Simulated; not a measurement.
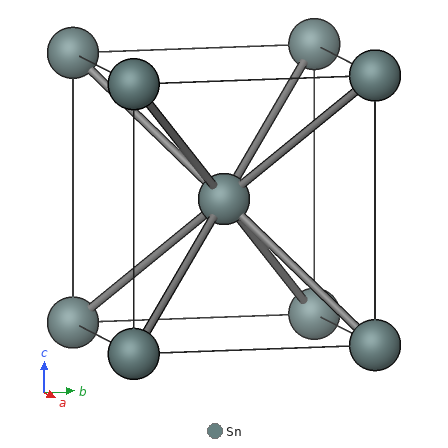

System: Sn, space group Immm (No. 71). The picture shows the conventional cell.

The given structure:
```
Sn
1.0
    -1.82215    1.73046    1.98682
     1.82215   -1.73046    1.98682
     1.82215    1.73046   -1.98682
Sn
1
Cartesian
  0.0000 0.0000 0.0000
```

Input of one of the runs behind the figure:
```
crystal:
  lattice:
    - [-1.822153, 1.730458401, 1.9868244593]
    - [1.822153, -1.730458401, 1.9868244593]
    - [1.822153, 1.730458401, -1.9868244593]
  atoms:
    - { symbol: Sn, position: [0.0, 0.0, 0.0] }
basis:
  ecutwfc: 420
kpoints:
  mp_grid: { grid: [16, 16, 16] }
hamiltonian:
  xc: pbesol
  dispersion: d3bj
scf:
  occupations: { method: gaussian, width: 0.1 }
output:
  forces: true
  stress: true
  eigenvalues: true
relax:
  adjacent_minimum: "off"
  f_tol: 0.005
  max_steps: 80
  cell: { stress_tol: 0.05 }
```

Launched with:
```bash
dft run input.yaml --threads 1 --pin off --max-ram 2560MiB --backend cpu --events-out ev --progress --plain --runs-dir out
```

Calculation: third-order Birch-Murnaghan fit to density functional energies at scaled volumes of the given relaxed cell, shape and atoms relaxed at each volume (as far as symmetry leaves them free); energies count from the fitted minimum; plane waves with PAW datasets, Γ-centred k mesh. Level: PBEsol with D3(BJ), no spin polarisation.

```csv
setting,value
wave cutoff,420 eV
k mesh,16×16×16
occupations,Gaussian
smearing width,0.1 eV
```

Describe the result: the energy above the minimum and pressure against volume. The volume takes the values 22.052, 22.804, 23.556, 24.307, 25.059, 25.811, 26.563, 27.565 Å³/atom.

A third-order Birch–Murnaghan fit gives V0 = 25.00 Å³/atom, B0 = 57.7 GPa. The energy above the minimum is 85.9 meV/atom at volume 22.052 Å³/atom and 36.7 meV/atom at 27.565 Å³/atom; the lowest computed point is at volume 25.059 Å³/atom (−0.3 meV/atom), and no other minimum shows. The pressure falls from 10.69 GPa at volume 22.052 Å³/atom to −4.46 GPa at 27.565 Å³/atom, and changes sign near 25.1 Å³/atom. The solid is metallic at every point.

```csv
volume (Å³/atom),energy above the minimum (meV/atom),pressure (GPa)
22.052,85.9,10.69
22.804,44.1,7.25
23.556,17.2,4.36
24.307,4.4,2.05
25.059,-0.3,-0.02
25.811,3.9,-1.74
26.563,15.5,-3.19
27.565,36.7,-4.46
```

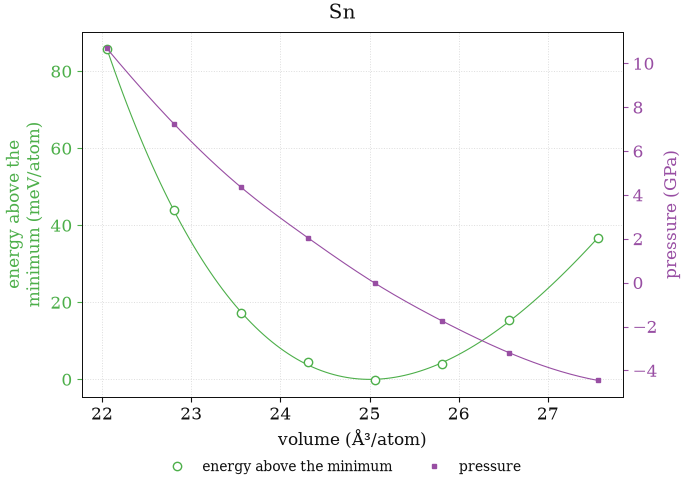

Wall times, where recorded: PBEsol+D3(BJ) cell relaxation, 26 s on one thread of Arm Neoverse V1; PBEsol+D3(BJ) fixed-volume relaxation (7 runs), 24 s to 1.7 min each on one thread of Intel Xeon Platinum 8488C (Sapphire Rapids). This isn't a like-for-like benchmark. The hosts were shared with other jobs. The program was a development build.
